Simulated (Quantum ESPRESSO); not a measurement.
## SnO: relaxation of cell and atoms (part 2 of 2)

SnO (4 atoms in the cell); Kohn-Sham DFT of a periodic cell, PBEint, PseudoDojo 0.4.1 SR PBE standard, no spin polarisation (Quantum ESPRESSO 7.5); cutoff 1142.88 eV, 7×7×6 k-mesh, fermi-dirac of 0.05 eV. The structure derives from a Materials Project entry.

Geometry of the input (Å; fractional positions):
```
3.8137  0.0000  0.0000
0.0000  3.8137  0.0000
0.0000  0.0000  4.8869
Sn 0.5000  0.0000  0.7646
Sn 0.0000  0.5000  0.2354
O  0.0000  0.0000  0.0000
O  0.5000  0.5000  0.0000
```

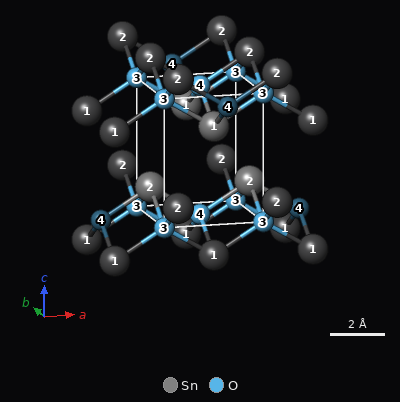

The input geometry (ball-and-stick view of the cell of the calculation, seen slightly off an axis; neighbours outside the cell are drawn fainter; atoms are numbered from 1 in the order of the input). An atom can appear more than once, as a periodic image.

**Log, continued**
```
   -11.8541 -11.4573 -11.4573 -11.4382 -11.4117 -11.4055 -11.3567 -11.3488
   -11.3318 -11.3318 -10.0039  -7.4125   2.4947   3.3067   3.8547   3.8547
     6.6317   6.9309   6.9309   9.9978  12.0641  14.4967  14.5679  14.5679
    15.7523  15.7523  16.6479  17.0726

          k = 0.0000 0.0000 0.1322 (  6191 PWs)   bands (ev):

   -11.8496 -11.4510 -11.4510 -11.4427 -11.4078 -11.4022 -11.3602 -11.3521
   -11.3390 -11.3390  -9.9942  -7.4128   1.7712   3.8852   3.8852   4.3080
     6.6116   6.9269   6.9269   9.7752  11.7622  13.8644  13.8644  14.4880
    16.6044  16.6044  16.6543  17.2905

          k = 0.0000 0.0000 0.2645 (  6210 PWs)   bands (ev):

   -11.8402 -11.4520 -11.4351 -11.4351 -11.3974 -11.3935 -11.3697 -11.3608
   -11.3566 -11.3566  -9.9745  -7.4132   1.1154   3.9479   3.9479   5.7678
     6.5720   6.9179   6.9179   8.8969  11.5901  13.1291  13.1291  13.9455
    17.3964  17.6608  17.6608  17.7973

          k = 0.0000 0.0000-0.3967 (  6234 PWs)   bands (ev):

   -11.8354 -11.4569 -11.4234 -11.4234 -11.3866 -11.3851 -11.3816 -11.3691
   -11.3691 -11.3677  -9.9646  -7.4134   0.8839   3.9802   3.9802   6.5526
     6.9128   6.9128   6.9238   7.8810  11.6528  12.8593  12.8593  13.5827
    18.0160  18.1044  18.1044  18.1054

          k = 0.0000 0.1422 0.0000 (  6191 PWs)   bands (ev):

   -11.8443 -11.4526 -11.4521 -11.4440 -11.4069 -11.4069 -11.4042 -11.3532
   -11.3372 -11.3363  -9.8351  -7.5125   2.4002   3.3379   3.9702   3.9870
     6.3368   6.7510   6.7599   9.9688  12.6391  13.3134  14.6964  14.9553
    15.2850  15.8518  16.8728  18.5196

          k = 0.0000 0.1422 0.1322 (  6184 PWs)   bands (ev):

   -11.8407 -11.4594 -11.4490 -11.4383 -11.4111 -11.4025 -11.3990 -11.3607
   -11.3410 -11.3368  -9.8253  -7.5119   1.8268   3.6961   4.0154   4.3993
     6.3286   6.7480   6.8038   9.7766  12.2957  12.8677  14.0361  15.1600
    15.8015  16.6208  17.0508  18.5699

          k = 0.0000 0.1422 0.2645 (  6203 PWs)   bands (ev):

   -11.8335 -11.4680 -11.4399 -11.4317 -11.4179 -11.3990 -11.3881 -11.3681
   -11.3514 -11.3436  -9.8056  -7.5109   1.2302   3.8530   4.0737   5.2311
     6.3626   6.7411   7.0984   9.0859  11.8747  12.2999  13.3332  15.0388
    16.7596  17.5404  17.8012  18.7617

          k = 0.0000 0.1422-0.3967 (  6230 PWs)   bands (ev):

   -11.8297 -11.4716 -11.4316 -11.4288 -11.4215 -11.4054 -11.3785 -11.3608
   -11.3600 -11.3542  -9.7956  -7.5104   1.0134   3.9085   4.1037   5.4972
     6.4087   6.7371   7.9359   8.0737  11.7205  12.1224  13.0738  14.8663
    17.4395  17.9052  18.1466  18.9342

          k = 0.0000 0.2844 0.0000 (  6209 PWs)   bands (ev):

   -11.8163 -11.5640 -11.4392 -11.4383 -11.4098 -11.4086 -11.3836 -11.3631
   -11.3484 -11.3390  -9.4114  -7.8126   2.2876   3.2388   4.3077   4.3659
     5.8915   6.2671   6.4979   9.2506  12.7347  13.5687  14.8491  15.0602
    15.5976  16.0384  17.2291  20.7576

          k = 0.0000 0.2844 0.1322 (  6203 PWs)   bands (ev):

   -11.8155 -11.5731 -11.4436 -11.4322 -11.4103 -11.4075 -11.3797 -11.3687
   -11.3407 -11.3401  -9.4017  -7.8099   1.9844   3.4062   4.3641   4.3886
     5.9082   6.2676   6.7096   9.1845  12.4048  13.3642  14.5306  15.0529
    15.8987  16.5295  17.5713  20.5400

          k = 0.0000 0.2844 0.2645 (  6196 PWs)   bands (ev):

   -11.8138 -11.5887 -11.4471 -11.4208 -11.4190 -11.4135 -11.3699 -11.3587
   -11.3461 -11.3359  -9.3822  -7.8045   1.5617   3.6829   4.2990   4.4349
     5.8800   6.2679   7.4055   8.9360  11.7172  13.1266  13.9300  15.7235
    16.1698  17.0115  18.2401  20.2826

          k = 0.0000 0.2844-0.3967 (  6224 PWs)   bands (ev):

   -11.8130 -11.5957 -11.4451 -11.4294 -11.4160 -11.4151 -11.3612 -11.3525
   -11.3466 -11.3401  -9.3724  -7.8018   1.3925   3.9151   4.1170   4.4586
     5.8590   6.2678   8.0673   8.5457  11.3637  13.0536  13.7035  16.0744
    16.3836  17.1594  18.3610  20.5272

          k = 0.0000 0.4265 0.0000 (  6187 PWs)   bands (ev):

   -11.7672 -11.6848 -11.4224 -11.4220 -11.4134 -11.4090 -11.3695 -11.3631
   -11.3582 -11.3424  -8.8580  -8.2878   2.4141   2.8202   4.8268   4.9377
     5.4254   5.6130   6.8495   7.9378  12.9976  13.4059  15.5684  15.6557
    15.9885  16.1148  17.8425  19.0167

          k = 0.0000 0.4265 0.1322 (  6204 PWs)   bands (ev):

   -11.7699 -11.6909 -11.4345 -11.4211 -11.4185 -11.4084 -11.3627 -11.3553
   -11.3503 -11.3415  -8.8496  -8.2820   2.3055   2.8525   4.6580   4.9525
     5.3029   5.6197   7.1925   8.1153  12.7810  13.3042  15.2676  15.6576
    16.0478  16.2680  18.2697  19.3441

          k = 0.0000 0.4265 0.2645 (  6193 PWs)   bands (ev):

   -11.7753 -11.7026 -11.4478 -11.4380 -11.4122 -11.4070 -11.3486 -11.3460
   -11.3405 -11.3373  -8.8327  -8.2705   2.1109   2.9042   4.4016   4.9824
     5.1079   5.6331   7.8469   8.3800  12.3373  13.1219  14.8633  15.9950
    16.0054  16.5686  18.7568  19.5805

          k = 0.0000 0.4265-0.3967 (  6176 PWs)   bands (ev):

   -11.7779 -11.7081 -11.4516 -11.4463 -11.4093 -11.4064 -11.3438 -11.3415
   -11.3369 -11.3343  -8.8242  -8.2647   2.0205   2.9286   4.2912   4.9976
     5.0321   5.6397   8.2339   8.4223  12.1064  13.0422  14.6988  15.9432
    16.3927  16.7347  18.6271  19.3642

          k = 0.1422 0.1422 0.0000 (  6195 PWs)   bands (ev):

   -11.8368 -11.4820 -11.4581 -11.4359 -11.4275 -11.4049 -11.3979 -11.3564
   -11.3392 -11.3287  -9.6860  -7.5948   2.2365   3.3008   3.8784   4.4094
     6.1265   6.2106   7.1225   9.9098  13.0614  13.1264  13.8446  14.7291
    15.3327  16.1370  17.9104  19.0528

          k = 0.1422 0.1422 0.1322 (  6192 PWs)   bands (ev):

   -11.8338 -11.4907 -11.4527 -11.4350 -11.4294 -11.4007 -11.3919 -11.3578
   -11.3409 -11.3362  -9.6758  -7.5935   1.8284   3.3989   4.2620   4.4407
     6.1598   6.3268   7.1237   9.7017  12.7013  13.0245  13.0382  15.3662
    16.0599  16.3356  17.7807  19.1679

          k = 0.1422 0.1422 0.2645 (  6205 PWs)   bands (ev):

   -11.8278 -11.5045 -11.4442 -11.4347 -11.4279 -11.3923 -11.3797 -11.3603
   -11.3544 -11.3464  -9.6552  -7.5909   1.3147   3.5132   4.5079   4.7066
     6.0556   7.0333   7.1262   9.0764  11.8660  12.6139  12.8602  15.7276
    16.8563  16.8701  18.2802  19.2398

          k = 0.1422 0.1422-0.3967 (  6208 PWs)   bands (ev):

   -11.8247 -11.5104 -11.4442 -11.4349 -11.4193 -11.3869 -11.3753 -11.3673
   -11.3561 -11.3548  -9.6448  -7.5897   1.1183   3.5669   4.5442   4.8281
     6.0017   7.1273   7.9735   8.2205  11.4894  12.5398  12.7720  15.6913
    17.1577  17.2189  18.9355  19.1424

          k = 0.1422 0.2844 0.0000 (  6206 PWs)   bands (ev):

   -11.8158 -11.6001 -11.4484 -11.4184 -11.4155 -11.4071 -11.3803 -11.3610
   -11.3390 -11.3332  -9.3002  -7.8498   2.0082   3.0050   4.1315   4.9914
     5.7951   5.9325   7.0428   9.2664  12.4100  13.5008  14.2892  14.5215
    15.8998  16.3869  18.3081  18.6950

          k = 0.1422 0.2844 0.1322 (  6199 PWs)   bands (ev):

   -11.8144 -11.6051 -11.4450 -11.4261 -11.4164 -11.4006 -11.3752 -11.3627
   -11.3395 -11.3362  -9.2896  -7.8462   1.8374   3.0804   4.0315   5.0106
     5.7134   6.3329   7.0704   9.1346  12.3311  13.2015  13.6676  15.2262
    16.2513  16.5243  18.2758  19.0562

          k = 0.1422 0.2844 0.2645 (  6194 PWs)   bands (ev):

   -11.8116 -11.6147 -11.4418 -11.4306 -11.4159 -11.3981 -11.3688 -11.3577
   -11.3462 -11.3406  -9.2685  -7.8392   1.5397   3.2768   3.8349   5.0688
     5.5456   6.8755   7.4159   8.7845  11.8225  13.0098  13.4225  15.7694
    16.2948  16.8592  18.8273  19.7169

          k = 0.1422 0.2844-0.3967 (  6196 PWs)   bands (ev):

   -11.8102 -11.6192 -11.4421 -11.4310 -11.4128 -11.4009 -11.3619 -11.3558
   -11.3484 -11.3460  -9.2578  -7.8357   1.4072   3.4660   3.6563   5.1129
     5.4519   6.9386   8.0583   8.3574  11.4719  13.0505  13.3464  16.0180
    16.4176  16.6489  19.3330  20.2072

          k = 0.1422 0.4265 0.0000 (  6197 PWs)   bands (ev):

   -11.7767 -11.7064 -11.4299 -11.4162 -11.4101 -11.4082 -11.3629 -11.3518
   -11.3477 -11.3396  -8.7897  -8.2699   2.0574   2.4588   4.6176   5.2191
     5.6177   6.0777   7.0498   8.0268  12.5486  12.9956  14.8629  15.1893
    16.3969  16.4667  18.1859  18.2841

          k = 0.1422 0.4265 0.1322 (  6196 PWs)   bands (ev):

   -11.7774 -11.7093 -11.4336 -11.4235 -11.4109 -11.4025 -11.3595 -11.3569
   -11.3407 -11.3379  -8.7804  -8.2632   2.0152   2.4942   4.3661   5.0246
     5.6746   6.2419   7.2820   8.1402  12.4817  12.9047  14.5140  15.2175
    16.4439  16.8403  18.3161  18.6219

          k = 0.1422 0.4265 0.2645 (  6195 PWs)   bands (ev):

   -11.7788 -11.7149 -11.4416 -11.4343 -11.4071 -11.4011 -11.3545 -11.3503
   -11.3387 -11.3363  -8.7616  -8.2499   1.9257   2.5742   4.0091   4.7474
     5.7282   6.3698   7.8123   8.2787  12.3106  12.9602  14.1090  15.0763
    16.4041  17.0058  19.1853  19.4706

          k = 0.1422 0.4265-0.3967 (  6202 PWs)   bands (ev):

   -11.7795 -11.7177 -11.4453 -11.4393 -11.4053 -11.4013 -11.3469 -11.3459
   -11.3397 -11.3394  -8.7522  -8.2433   1.8787   2.6210   3.8625   4.6356
     5.7457   6.3991   8.1490   8.2466  12.2167  13.1571  13.8498  14.9838
    16.3726  16.9535  19.7556  20.0503

          k = 0.2844 0.2844 0.0000 (  6205 PWs)   bands (ev):

   -11.8137 -11.6814 -11.4357 -11.4136 -11.4119 -11.4030 -11.3635 -11.3528
   -11.3362 -11.3219  -9.0045  -7.9833   1.5719   2.3818   4.3182   5.5326
     5.8033   6.1557   7.3765   9.0874  11.4429  12.7102  14.2306  14.8413
    16.5650  16.8316  17.2385  18.5835

          k = 0.2844 0.2844 0.1322 (  6199 PWs)   bands (ev):

   -11.8110 -11.6814 -11.4317 -11.4208 -11.4068 -11.4036 -11.3621 -11.3543
   -11.3362 -11.3305  -8.9929  -7.9775   1.5309   2.4434   4.0093   5.4066
     5.8651   6.6286   7.3776   8.8490  11.6804  12.4753  13.9815  15.1094
    16.5535  16.9976  17.6385  18.5911

          k = 0.2844 0.2844 0.2645 (  6183 PWs)   bands (ev):

   -11.8056 -11.6812 -11.4312 -11.4212 -11.4046 -11.4010 -11.3571 -11.3560
   -11.3508 -11.3392  -8.9696  -7.9660   1.4401   2.6031   3.5730   5.2230
     5.9277   7.3798   7.4209   8.3909  12.0780  12.2166  13.7992  15.1521
    15.9578  17.2644  18.6935  19.6230

          k = 0.2844 0.2844-0.3967 (  6174 PWs)   bands (ev):

   -11.8027 -11.6810 -11.4364 -11.4140 -11.4037 -11.3981 -11.3642 -11.3587
   -11.3480 -11.3454  -8.9579  -7.9602   1.3911   2.7209   3.3698   5.1451
     5.9483   7.3810   7.9584   8.0048  11.9155  12.5388  13.7225  15.1120
    15.6145  17.1145  19.9392  20.4432

          k = 0.2844 0.4265 0.0000 (  6184 PWs)   bands (ev):

   -11.7993 -11.7561 -11.4179 -11.4163 -11.4125 -11.3984 -11.3420 -11.3397
   -11.3342 -11.3256  -8.6160  -8.2458   1.4392   1.7474   4.7040   5.1519
     6.5323   6.7646   7.4142   8.2266  11.2682  11.8299  14.5054  14.8930
    16.9285  17.1698  17.4112  17.9572

          k = 0.2844 0.4265 0.1322 (  6186 PWs)   bands (ev):

   -11.7959 -11.7535 -11.4211 -11.4169 -11.4071 -11.3968 -11.3483 -11.3450
   -11.3322 -11.3311  -8.6049  -8.2371   1.4488   1.7846   4.4334   4.9849
     6.5865   6.9963   7.4764   8.1640  11.4411  11.8334  14.4173  14.9500
    16.7701  17.3026  17.6113  18.0506

          k = 0.2844 0.4265 0.2645 (  6182 PWs)   bands (ev):

   -11.7889 -11.7479 -11.4266 -11.4187 -11.3986 -11.3941 -11.3554 -11.3539
   -11.3402 -11.3359  -8.5827  -8.2197   1.4663   1.8670   4.0242   4.7050
     6.6580   7.1886   7.6814   7.9853  12.0060  12.1825  13.9452  14.6784
    16.1543  16.9794  18.8892  19.2572

          k = 0.2844 0.4265-0.3967 (  6178 PWs)   bands (ev):

   -11.7852 -11.7449 -11.4305 -11.4194 -11.3945 -11.3933 -11.3597 -11.3548
   -11.3423 -11.3417  -8.5716  -8.2109   1.4741   1.9129   3.8538   4.5825
     6.6829   7.2208   7.7824   7.8789  12.4699  13.0316  13.0624  14.2503
    15.9344  16.8323  20.0793  20.2464

          k = 0.4265 0.4265 0.0000 (  6177 PWs)   bands (ev):

   -11.8136 -11.7995 -11.4250 -11.4243 -11.3889 -11.3828 -11.3321 -11.3296
   -11.3221 -11.3165  -8.4169  -8.2815   1.0843   1.2001   4.9046   5.0750
     7.2900   7.5632   7.6336   8.2875  10.2302  10.6130  14.4293  14.5759
    17.2382  17.4672  17.7247  17.9399

          k = 0.4265 0.4265 0.1322 (  6172 PWs)   bands (ev):

   -11.8076 -11.7937 -11.4227 -11.4211 -11.3885 -11.3828 -11.3359 -11.3341
   -11.3286 -11.3280  -8.4052  -8.2707   1.1101   1.2328   4.7156   4.9368
     7.3097   7.5632   7.6471   8.0518  10.6177  10.8276  14.6331  14.8748
    16.5421  16.7895  18.1498  18.2753

          k = 0.4265 0.4265 0.2645 (  6173 PWs)   bands (ev):

   -11.7948 -11.7811 -11.4189 -11.4144 -11.3873 -11.3830 -11.3543 -11.3521
   -11.3385 -11.3358  -8.3817  -8.2491   1.1634   1.3020   4.3958   4.6940
     7.3366   7.5250   7.5632   7.6505  11.5762  11.6240  14.3812  15.2003
    15.3142  16.1689  19.1746  19.3165

          k = 0.4265 0.4265-0.3967 (  6172 PWs)   bands (ev):

   -11.7879 -11.7743 -11.4182 -11.4106 -11.3855 -11.3834 -11.3654 -11.3627
   -11.3405 -11.3401  -8.3700  -8.2384   1.1909   1.3386   4.2553   4.5852
     7.3462   7.3923   7.5044   7.5633  12.3419  12.5136  13.5226  14.2978
    15.4791  16.1256  20.1869  20.2289

     the Fermi energy is    10.1155 ev

!    total energy              =    -380.37294179 Ry
     estimated scf accuracy    <          2.2E-13 Ry
     smearing contrib. (-TS)   =      -0.00006905 Ry
     internal energy E=F+TS    =    -380.37287275 Ry

     The total energy is F=E-TS. E is the sum of the following terms:
     one-electron contribution =    -135.07096146 Ry
     hartree contribution      =      95.30353969 Ry
     xc contribution           =    -103.85663596 Ry
     ewald contribution        =    -236.74881503 Ry

     convergence has been achieved in  13 iterations

     Forces acting on atoms (cartesian axes, Ry/au):

     atom    1 type  1   force =     0.00000000    0.00000000   -0.00010661
     atom    2 type  1   force =     0.00000000    0.00000000    0.00010661
     atom    3 type  2   force =     0.00000000    0.00000000    0.00000000
     atom    4 type  2   force =     0.00000000    0.00000000    0.00000000

     Total force =     0.000151     Total SCF correction =     0.000002

     Computing stress (Cartesian axis) and pressure

          total   stress  (Ry/bohr**3)                   (kbar)     P=        0.13
   0.00000095   0.00000000   0.00000000            0.14        0.00        0.00
   0.00000000   0.00000095   0.00000000            0.00        0.14        0.00
   0.00000000   0.00000000   0.00000065            0.00        0.00        0.10

=------------------------------------------------------------------------------=
   JOB DONE.
=------------------------------------------------------------------------------=
```

**Results in brief**

```json
{"quantity": "outcome", "value": "converged"}
{"quantity": "space group (tolerance 0.01 Å)", "value": "P4/nmm (129)"}
{"quantity": "electrons treated", "value": "40"}
{"quantity": "free energy", "value": "−5175.2375 eV"}
{"quantity": "Fermi energy", "value": "10.115 eV"}
{"quantity": "gap on the k-point mesh", "value": "0.23 eV"}
{"quantity": "pressure", "value": "0.01 GPa"}
{"quantity": "final volume", "value": "70.58 Å³"}
{"quantity": "largest force (length of the vector) at the end", "value": "0.003 eV/Å"}
{"quantity": "final cell", "value": "a = 3.832 Å, b = 3.832 Å, c = 4.807 Å, α = 90.00°, β = 90.00°, γ = 90.00°"}
{"quantity": "hardware", "value": "1 thread of AMD EPYC (Zen 3), 24 GiB of memory available, shared host"}
{"quantity": "wall time", "value": "13 min"}
{"quantity": "peak memory", "value": "0.19 GiB"}
```

Further notes kept with the run: potentials made for another functional; SCF correction compared to forces is large. Points of doubt noted for this run: potentials made for another functional.
